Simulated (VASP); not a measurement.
System CdI2 (space group P-3m1, No. 164); source of the atomic positions: an entry of the Crystallography Open Database, as set up for an electronic-structure calculation.

```cif
data_structure
_symmetry_space_group_name_H-M 'P-3m1'
_symmetry_Int_Tables_number 164
_cell_length_a 4.2440
_cell_length_b 4.2440
_cell_length_c 6.8590
_cell_angle_alpha 90.000
_cell_angle_beta 90.000
_cell_angle_gamma 120.000
_cell_volume 106.99
loop_
_atom_site_label
_atom_site_type_symbol
_atom_site_symmetry_multiplicity
_atom_site_Wyckoff_symbol
_atom_site_fract_x
_atom_site_fract_y
_atom_site_fract_z
_atom_site_occupancy
I1 I 2 d 0.66667 0.33333 0.75080 1
Cd1 Cd 1 a 0.00000 0.00000 0.00000 1
```

Bonds are taken as Cd–I below 3.4 Å. The graph is simplified in the usual way: terminal and isolated atoms are pruned, two-connected atoms become edges.

What net does this leave?

The result is a binodal (3,6)-connected, two-periodic (layers) net: I is a 3-connected node; Cd is a 6-connected node, in the ratio 2:1. It is the kgd net, known from the layers of CdI2 (1T type). The layers lie parallel to (001).

```csv
node,links,point symbol,coordination sequence
I,3,4³,3 12 9 24 15 36 21 48
Cd,6,4⁶·6⁶·8³,6 6 18 12 30 18 42 24
```

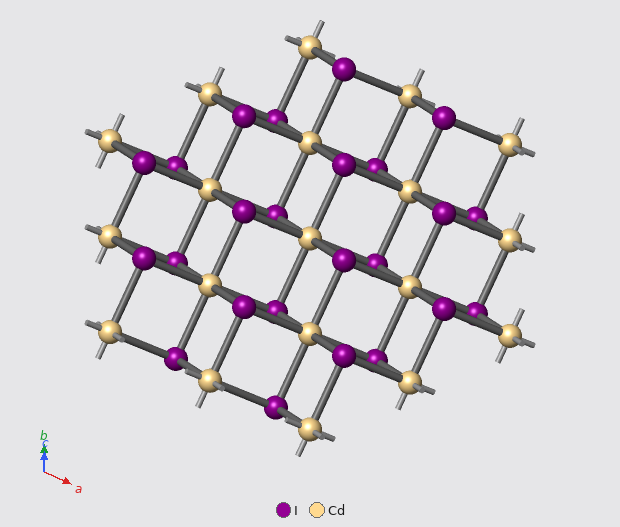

Nodes are coloured by element. One layer is drawn. Short stubs are edges that leave the cut-out.

Timing: the PBE single point behind this (3 atoms in its input) took 25 s on one MPI rank of Intel Xeon 6975P-C (Granite Rapids). Launch command: `mpirun -np 1 vasp_std > vasp.out`. The host was shared, so the time is rough.
